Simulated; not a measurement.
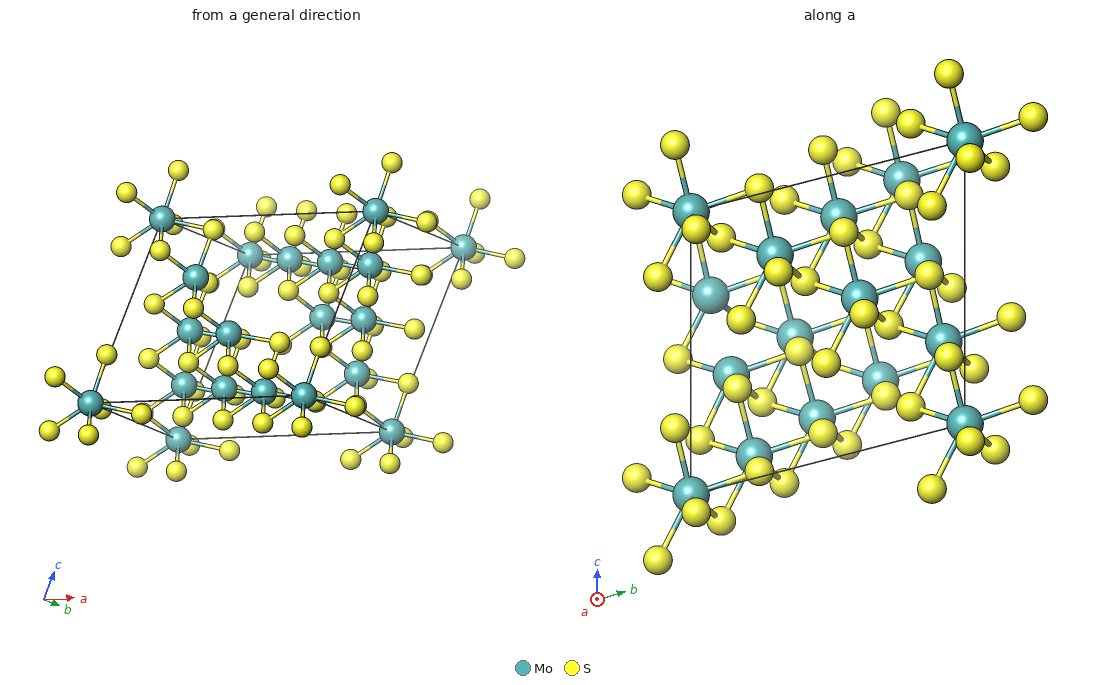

The crystal in a ball-and-stick representation, seen from a general direction and along the a axis. The wireframe shows the simulation cell. Some neighbours outside the box are added.

Size of the cell: a = 9.96 Å, b = 9.96 Å, c = 9.96 Å, α = 70.38°, β = 70.38°, γ = 70.38°.

The composition is Mo13S25.

Lattice type?

Rhombohedral (trigonal R) lattice; the crystal system is trigonal.

What are the neighbours of S?

Each S has three Mo in a trigonal pyramidal arrangement at about 2.4 Å.

In how many dimensions do the bonds extend?

The contacts within bonding distance build Mo13S25 layers parallel to (111).

The model was built from a structure listed in the Materials Project, repeated into a supercell with a point defect put in. The atoms were relaxed in a fixed cell with DFT PBE, scalar-relativistic, plane waves, PAW.

Cost: the PBE relaxation behind this (38 atoms in its input) took 51 s (wall time) on 4 threads of Intel Xeon 6975P-C (Granite Rapids), with a peak memory of 2 GiB. The host was shared, and the program was a development build.
